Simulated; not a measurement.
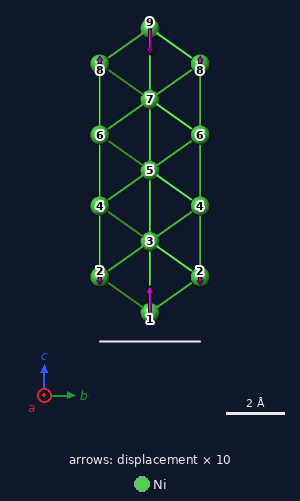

This is a relaxation of a slab of composition Ni (cut from the Fm-3m phase). The starting structure is drawn; purple arrows show the displacements, 10 times their true length.

A ball-and-stick model of the 2 × 1 repeat of the cell, outlined in the plane, without the vacuum, seen along the a axis.

Case: (1 1 0) slab, atoms relaxed. The slab is the (1 1 0) face of Ni.

These are results of an electronic-structure code, DFT PBEsol, scalar-relativistic, plane waves, PAW, not measurements. (plane-wave cutoff 420 eV; k-point mesh 14 × 10 × 1; occupations gaussian; smearing width 0.1 eV; collinear spin; dipole correction; atoms relaxed in a fixed cell; force threshold 0.02 eV/Å; at most 60 steps)

### What did the optimiser do to the structure, and how much energy did it gain?

Over 3 accepted moves (4 points after the start) the energy falls by 82.5 meV per cell of the calculation. The largest force component goes from 0.68 to 0.00025 eV/Å. The line search rejected the trial step at point 3 of the run, counted from 0. The largest moves, 0.095 Å, are those of Ni1 and Ni9. Ni1 goes along the normal (+c). The cell stays as it was. Near-neighbour distances that change, for instance: Ni1–Ni3 2.449 → 2.360 Å, Ni1–Ni2 2.449 → 2.389 Å, Ni2–Ni4 2.449 → 2.483 Å, Ni2–Ni3 2.449 → 2.467 Å.

The PBEsol relaxation behind this (9 atoms in its input) took 17 min of wall time on 2 threads of Arm Neoverse V2, with a peak memory of 1.5 GiB. Command: `dft run input.yaml --threads 2 --pin off --max-ram 5120MiB --backend cpu --events-out ev --progress --plain --runs-dir out`. The host was shared with other jobs. The program was a development build.
